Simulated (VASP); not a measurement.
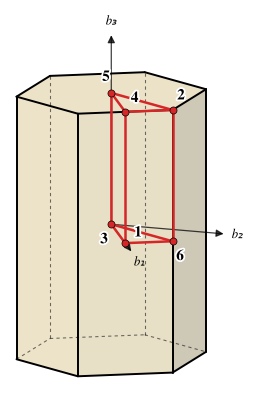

For WO₃, an entry of the Crystallography Open Database, as set up for an electronic-structure calculation: the first Brillouin zone of a primitive hexagonal lattice (hP; extended symbol hP2) is drawn with its special points numbered. The drawing is computed from the coordinates (standard cell, symmetry found to 0.002 Å).

a = 7.298 Å, b = 7.298 Å, c = 3.899 Å, α = 90.00°, β = 90.00°, γ = 120.00°.

Labels and path follow the convention of Hinuma et al. (2017), as computed by seekpath; the arrows show the directions of the reciprocal primitive vectors b₁, b₂, b₃, in which coordinates are given.

Give the label and coordinates of each numbered point.

| no. | label | coordinates |
| --- | --- | --- |
| 1 | M | (1/2, 0, 0) |
| 2 | H | (1/3, 1/3, 1/2) |
| 3 | Γ | (0, 0, 0) |
| 4 | L | (1/2, 0, 1/2) |
| 5 | A | (0, 0, 1/2) |
| 6 | K | (1/3, 1/3, 0) |

Time and hardware: the PBE single point behind this (12 atoms in its input) took 3.6 min of wall time on one MPI rank of Intel Xeon Platinum 8259CL (Skylake/Cascade Lake). Command: `mpirun -np 1 vasp_std > vasp.out`. The host was shared, so the time is rough.
